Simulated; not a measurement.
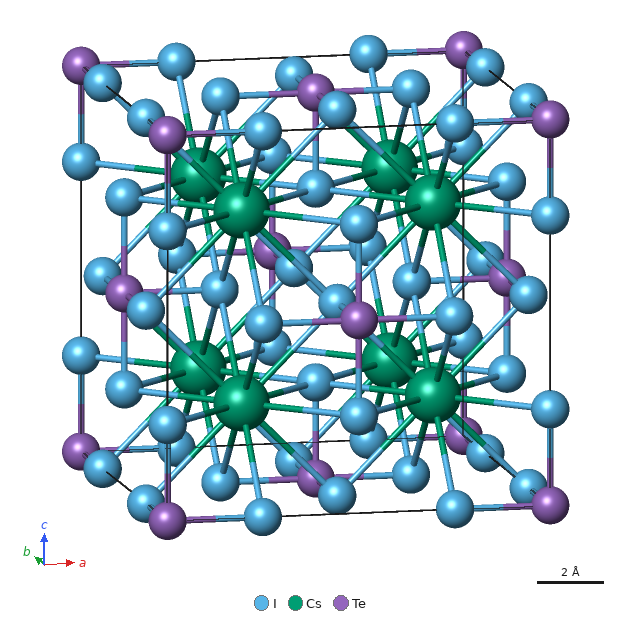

Drawn in the ball-and-stick manner and seen slightly off an axis. The wireframe shows the conventional unit cell. Cell: a = 11.89 Å, b = 11.89 Å, c = 11.89 Å, α = 90.00°, β = 90.00°, γ = 90.00°.

Origin of the cell: a structure as deposited in the Crystallography Open Database, scaled to 101.8 % of the listed volume. The structure drawn was relaxed with the program, DFT, PAW plane waves, r2SCAN.

Q: State composition, symmetry and coordination.

A: The compound is Cs$_{2}$TeI$_{6}$. The lattice is face-centred cubic and the space group Fm-3m (No. 225). In the cell are 8 Cs, 4 Te, 24 I, which makes 4 formula units. Each I atom has four Cs and one Te in a distorted square pyramidal arrangement (about 4.2 Å to Cs, 3.0 Å to Te) around it. Cs is linked to twelve I in a cuboctahedral arrangement at about 4.2 Å. Each Te atom is coordinated by six I in an octahedral arrangement at about 3.0 Å. With all bonds counted the structure is a three-dimensional framework. Leaving out the bonds to Cs, what remains is separate TeI6 groups.

Computational set-up: DFT, PAW plane waves, r2SCAN, wavefunction cutoff 500 eV, k-points about 0.23 Å⁻¹ apart, Gaussian smearing of 0.067 eV, no spin polarisation.

Q: Predict the gap.

A: A semiconductor at this level, with a gap of 1.59 eV on the k-mesh.

Q: What net charge does each kind of atom have (Bader)?

A: Cs +0.86 e; Te +0.91 e; I -0.44 e.

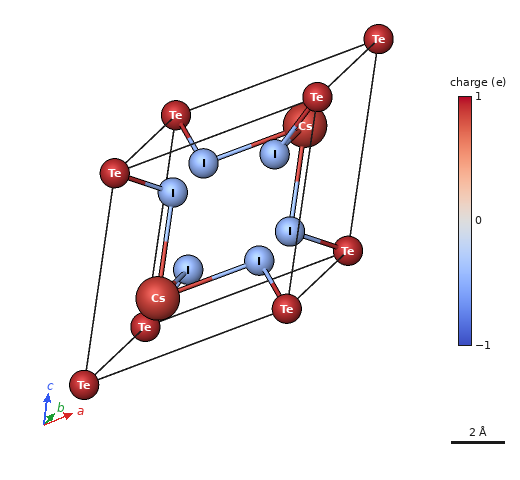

The atoms coloured by those charges. The run's cell of 9 atoms is drawn, so axes and origin can differ from the first picture.

Q: Has the structure come to rest?

A: Yes. All forces vanish to within 0.01 eV/Å. The pressure is 0.0 GPa, close to zero.

Timing: the run behind this (9 atoms in its input) took 2 min of wall time on 2 threads (processor not recorded). The command was `dft run input.yaml --threads 2 --pin off --max-ram 3584MiB --backend cpu --events-out ev --progress --plain --runs-dir out`. The program was a development build.
